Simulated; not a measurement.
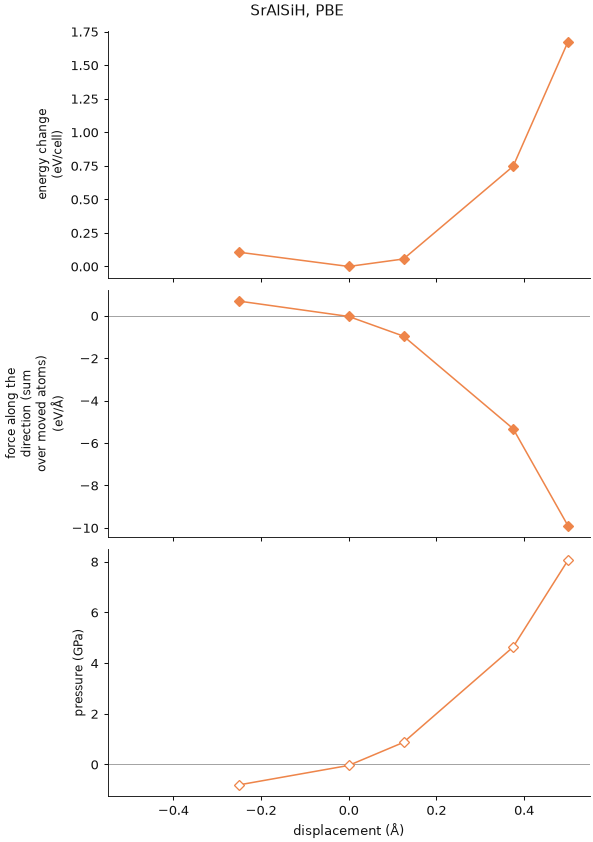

Plotted: energy change, force along the direction (sum over moved atoms) and pressure against displacement for SrAlSiH, space group P3m1 (No. 156).

Starting cell:
```xyz
4
Lattice="4.2294 0.0000 0.0000 -2.1147 3.6628 0.0000 0.0000 0.0000 4.9648" Properties=species:S:1:pos:R:3 pbc="T T T"
Sr    4.2294    0.0000    0.0009
Al    2.1147    1.2209    2.2859
Si    0.0000    2.4418    2.7541
H     2.1147    1.2209    0.5345
```

Calculation: all atoms of one element of a crystal moved along a line, all else fixed, by plane-wave density functional theory with PAW datasets, free energies less that of the undisturbed cell, pressure positive in compression; scalar-relativistic. Level: PBE, no spin polarisation.

wave cutoff 420 eV; k mesh 9×9×6; occupations Gaussian; smearing width 0.05 eV; k shift (0, 0, 0) (mesh steps); start as given; moved element H; direction (0, 0, 1) (Cartesian unit vector).

The points at displacement −0.500 Å and −0.375 Å are left out of the plot. What values does the calculation give there?

```
displacement (Å)  energy change (eV/cell)  force along the direction (sum over moved atoms) (eV/Å)  pressure (GPa)
          -0.500                     0.29                                                      0.7          -0.913
          -0.375                     0.20                                                      0.8          -0.898
```

Note: gap closes along the scan on a mesh chosen for the insulator; odd k mesh can miss points on the zone edge; reference crystal is not relaxed.

Cost: 7 of the runs behind this (PBE single point; inputs of 4 atoms) took 6.5 to 11 s of wall time each (median 7.6 s), on one thread (processor not recorded). The program was a development build.
